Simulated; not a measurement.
## Single-point calculation, with input and output: C$_{35}$H$_{8}$ (part 2 of 2)

Continued. System: C$_{35}$H$_{8}$ (slab, 43 atoms in the cell). Method: DFT PBE+D3(BJ), scalar-relativistic, plane waves, PAW, no spin polarisation; cutoff 420 eV, 2×2×1 k-mesh, Gaussian smearing of 0.05 eV. The structure derives from an entry of the Crystallography Open Database. It belongs to a series of runs on one base structure; here: the whole at its places in the relaxed adsorbed structure.

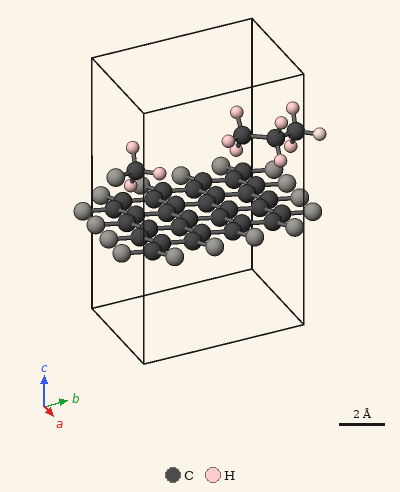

*The input geometry (ball-and-stick view of the cell of the calculation, with the vacuum cut short, seen slightly off an axis; neighbours outside the cell are drawn fainter). An atom can appear more than once, as a periodic image.*

## What the program printed, continued
```
  k-point 1: bands = ["-21.2733", "-21.2695", "-20.5395", "-20.5388", "-19.0975", "-19.0971", "-19.0968", "-19.0959", "-18.3889", "-18.3886", "-17.0737", "-17.0319", "-17.0282", "-17.0277", "-17.0269", "-15.4494", "-15.4490", "-14.5759", "-14.5743", "-14.4863", "-14.1355", "-14.1348", "-14.1340", "-14.1337", "-12.8276", "-12.8270", "-12.0534", "-11.8647", "-11.8634", "-11.1347", "-11.1344", "-11.1342", "-11.1338", "-9.5567", "-9.5561", "-9.5545", "-9.5544", "-9.4097", "-9.2987", "-8.8678", "-8.7866", "-8.7860", "-8.7860", "-8.7859", "-8.4894", "-8.3896", "-8.3448", "-8.3437", "-8.3334", "-8.1828", "-8.1804", "-7.4378", "-7.2659", "-7.2653", "-7.0450", "-6.7839", "-6.7637", "-6.7621", "-6.6488", "-6.5399", "-6.5382", "-6.0519", "-6.0044", "-5.8881", "-5.8604", "-5.8588", "-5.8294", "-5.5320", "-4.6792", "-4.6729", "-4.6709", "-4.6500", "-3.1351", "-3.1291", "-1.1622", "-1.1596", "0.1171", "0.1215", "0.1277", "0.1282", "1.5232", "1.6365", "1.6762", "1.6824", "2.1339", "2.1949", "2.3944", "2.4878", "2.7264", "2.7934", "3.0784", "3.0854", "3.0863", "3.0888", "3.0923", "3.1963", "3.4886", "3.5528", "3.6368", "3.7531", "3.9196", "3.9968", "4.1532", "4.2515", "4.2652", "4.3929", "4.6527", "4.7166", "4.8263", "4.8667", "4.9539", "4.9763", "5.0910", "5.1046", "5.2888", "5.3571", "5.3845"]
  k-point 2: bands = ["-21.2724", "-21.2705", "-20.5396", "-20.5386", "-19.0976", "-19.0972", "-19.0965", "-19.0959", "-18.3890", "-18.3886", "-17.0720", "-17.0304", "-17.0293", "-17.0288", "-17.0279", "-15.4496", "-15.4488", "-14.5748", "-14.5741", "-14.4878", "-14.1348", "-14.1344", "-14.1343", "-14.1342", "-12.8278", "-12.8268", "-12.0535", "-11.8642", "-11.8638", "-11.1346", "-11.1343", "-11.1342", "-11.1341", "-9.5562", "-9.5556", "-9.5552", "-9.5550", "-9.4108", "-9.2997", "-8.8601", "-8.7865", "-8.7862", "-8.7861", "-8.7859", "-8.4522", "-8.4015", "-8.3752", "-8.3439", "-8.3436", "-8.1822", "-8.1808", "-7.4327", "-7.2660", "-7.2655", "-7.0101", "-6.7911", "-6.7668", "-6.7595", "-6.6691", "-6.5396", "-6.5388", "-6.0591", "-6.0178", "-5.8854", "-5.8597", "-5.8594", "-5.8389", "-5.4958", "-4.6787", "-4.6734", "-4.6721", "-4.6581", "-3.1332", "-3.1301", "-1.1644", "-1.1586", "0.1219", "0.1226", "0.1258", "0.1273", "1.5147", "1.6181", "1.6746", "1.6818", "2.1271", "2.2016", "2.4416", "2.4775", "2.7167", "2.7726", "3.0827", "3.0854", "3.0873", "3.0889", "3.1301", "3.1443", "3.4792", "3.5445", "3.6895", "3.7157", "3.9120", "3.9738", "4.1871", "4.2856", "4.3076", "4.4038", "4.5710", "4.5945", "4.8458", "4.8714", "4.9401", "5.0289", "5.0790", "5.1641", "5.2316", "5.3108", "5.3985"]
  k-point 3: bands = ["-21.2727", "-21.2702", "-20.5396", "-20.5386", "-19.0975", "-19.0972", "-19.0966", "-19.0959", "-18.3890", "-18.3885", "-17.0727", "-17.0305", "-17.0289", "-17.0286", "-17.0279", "-15.4494", "-15.4488", "-14.5753", "-14.5740", "-14.4873", "-14.1350", "-14.1347", "-14.1343", "-14.1340", "-12.8276", "-12.8267", "-12.0530", "-11.8645", "-11.8642", "-11.1346", "-11.1345", "-11.1342", "-11.1342", "-9.5558", "-9.5557", "-9.5553", "-9.5546", "-9.4103", "-9.2993", "-8.8630", "-8.7865", "-8.7860", "-8.7859", "-8.7857", "-8.4672", "-8.3890", "-8.3698", "-8.3442", "-8.3437", "-8.1826", "-8.1808", "-7.4294", "-7.2657", "-7.2653", "-7.0113", "-6.7932", "-6.7701", "-6.7599", "-6.6736", "-6.5391", "-6.5385", "-6.0452", "-6.0182", "-5.8864", "-5.8601", "-5.8594", "-5.8374", "-5.5088", "-4.6785", "-4.6737", "-4.6722", "-4.6508", "-3.1351", "-3.1320", "-1.1618", "-1.1580", "0.1188", "0.1224", "0.1256", "0.1266", "1.5192", "1.6254", "1.6798", "1.6821", "2.1319", "2.2030", "2.4553", "2.4832", "2.7182", "2.7771", "3.0836", "3.0839", "3.0864", "3.0872", "3.1213", "3.1576", "3.4809", "3.5454", "3.6843", "3.7223", "3.9124", "3.9720", "4.1553", "4.2639", "4.3008", "4.3834", "4.4834", "4.6026", "4.8567", "4.8906", "4.9588", "5.0487", "5.0959", "5.1075", "5.2281", "5.3050", "5.3976"]
```

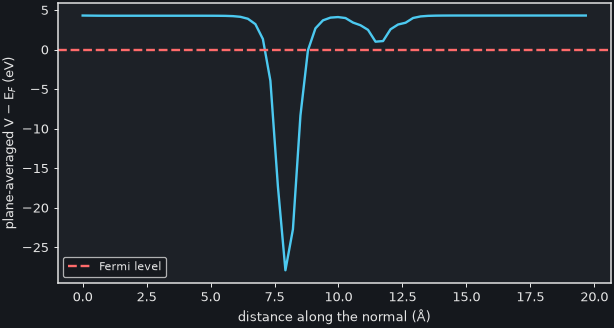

*Plane average of the electrostatic potential energy of an electron across the cell, from the Fermi level.*

The vacuum level lies 4.31 eV above the Fermi level on the upper side and 4.28 eV on the lower.

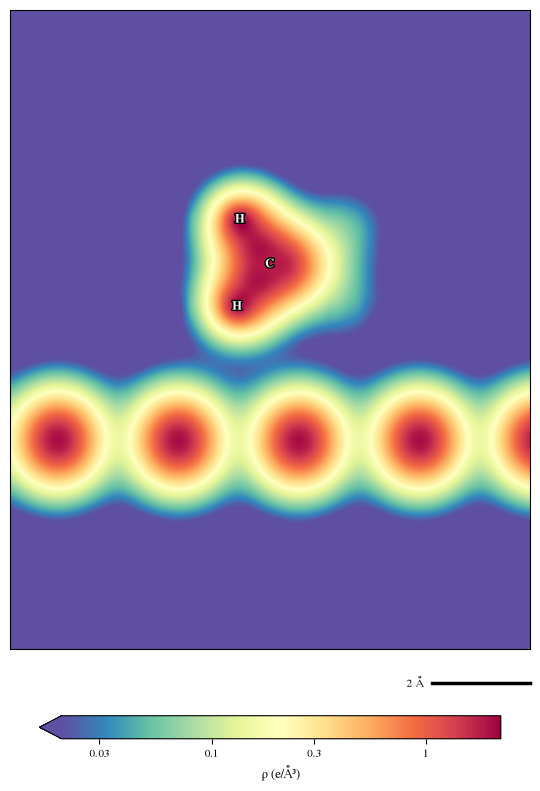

*Valence pseudo-density on the (010) plane of the calculation cell, a cut from vacuum to vacuum.*

The section cuts through C and H sites. C–H (1.10 Å): ρ is about 1.9 e/Å³ halfway. The density dies away to nearly zero in the vacuum. The plotted fields are those of the smooth pseudo-waves, so they aren't physical inside the PAW spheres.

The run was set up as follows.

## Input
```yaml
crystal:
  lattice:
    - [9.8601980332, 0.0, 0.0]
    - [-4.9300990166, 8.5391819831, 0.0]
    - [0.0, 0.0, 19.8138100064]
  atoms:
    - { symbol: C, position: [0.4166666667, 0.3333333333, 0.4037587924] }
    - { symbol: C, position: [0.4166614616, 0.5833096357, 0.4029490234] }
    - { symbol: C, position: [0.416645299, 0.8333025623, 0.4028130018] }
    - { symbol: C, position: [0.4166471197, 0.0833080296, 0.4034347274] }
    - { symbol: C, position: [0.6666460155, 0.3333100889, 0.4033138919] }
    - { symbol: C, position: [0.6666442492, 0.5833054034, 0.4025720499] }
    - { symbol: C, position: [0.6666625052, 0.8333011778, 0.40195717] }
    - { symbol: C, position: [0.6666640381, 0.0833121929, 0.4026818615] }
    - { symbol: C, position: [0.9166388034, 0.3332830686, 0.4030023971] }
    - { symbol: C, position: [0.9166309175, 0.5833030486, 0.402820328] }
    - { symbol: C, position: [0.9166221847, 0.8332858657, 0.4020294065] }
    - { symbol: C, position: [0.916629021, 0.0832781739, 0.4023413812] }
    - { symbol: C, position: [0.1666318569, 0.333285184, 0.4033831595] }
    - { symbol: C, position: [0.1666401733, 0.5832967155, 0.4031426177] }
    - { symbol: C, position: [0.1666356724, 0.8332960622, 0.4029263957] }
    - { symbol: C, position: [0.1666267184, 0.0832912076, 0.4031673121] }
    - { symbol: C, position: [0.3333113203, 0.1666451525, 0.4036800547] }
    - { symbol: C, position: [0.3333113273, 0.4166365273, 0.4035335467] }
    - { symbol: C, position: [0.3333152799, 0.6666390042, 0.4029726458] }
    - { symbol: C, position: [0.333310732, 0.9166363937, 0.4031203455] }
    - { symbol: C, position: [0.5833162902, 0.1666413993, 0.4032558723] }
    - { symbol: C, position: [0.5833309068, 0.4166690093, 0.4033546526] }
    - { symbol: C, position: [0.5833167215, 0.6666234429, 0.4023286723] }
    - { symbol: C, position: [0.5833243049, 0.9166352084, 0.4024070828] }
    - { symbol: C, position: [0.8333225266, 0.1666248129, 0.4026094211] }
    - { symbol: C, position: [0.833309959, 0.4166305251, 0.4030880538] }
    - { symbol: C, position: [0.8332895817, 0.6666307063, 0.4023395105] }
    - { symbol: C, position: [0.8333055673, 0.9166380221, 0.401866664] }
    - { symbol: C, position: [0.0832765019, 0.1666060232, 0.4030167062] }
    - { symbol: C, position: [0.0833038417, 0.4166227959, 0.4032194146] }
    - { symbol: C, position: [0.0833027873, 0.6666307984, 0.4029693676] }
    - { symbol: C, position: [0.0832915315, 0.9166209251, 0.4026409192] }
    - { symbol: C, position: [0.8194244696, 0.0088282923, 0.5842369943] }
    - { symbol: C, position: [0.8520653877, -0.1271675638, 0.585055087] }
    - { symbol: C, position: [0.7021232016, -0.2866292136, 0.586806351] }
    - { symbol: H, position: [0.9280072326, 0.1224030545, 0.5811733813] }
    - { symbol: H, position: [0.7463441155, 0.0002526628, 0.5407484526] }
    - { symbol: H, position: [0.756634214, 0.0093646044, 0.6299871301] }
    - { symbol: H, position: [0.9253294431, -0.1158302087, 0.6289979991] }
    - { symbol: H, position: [0.9214493274, -0.1201926195, 0.5403650409] }
    - { symbol: H, position: [0.7272134399, -0.3832200433, 0.5850709664] }
    - { symbol: H, position: [0.6344623919, -0.3004775473, 0.6329450988] }
    - { symbol: H, position: [0.6262558637, -0.3004628018, 0.5436502183] }
basis:
  ecutwfc: 420
kpoints:
  mp_grid: { grid: [2, 2, 1] }
hamiltonian:
  xc: pbe
  dispersion: d3bj
scf:
  occupations: { method: gaussian, width: 0.05 }
output:
  forces: true
  eigenvalues: true
  write_density: true
  volumetric_format: npy
efield:
  axis: 3
  dipole_correction: true
  ramp_width: 0.04
```

Launched with:
```bash
dft run input.yaml --threads 4 --pin off --max-ram 10240MiB --backend cpu --events-out ev --progress --plain --runs-dir out
```

## Summary

- outcome: converged
- electrons treated: 148
- free energy: −8915.5174 eV
- vacuum level above the Fermi level, top face: 4.31 eV
- vacuum level above the Fermi level, bottom face: 4.28 eV
- Fermi energy: −2.147 eV
- gap on the k-point mesh: 1.96 eV
- vacuum level above the Fermi level (upper face): 4.31 eV
- largest force (length of the vector): 0.039 eV/Å
- hardware: 4 threads of Intel Xeon (Granite Rapids), 32 GiB of memory available, shared host
- wall time: 12 s (CPU time 44 s)
- peak memory: 4 GiB
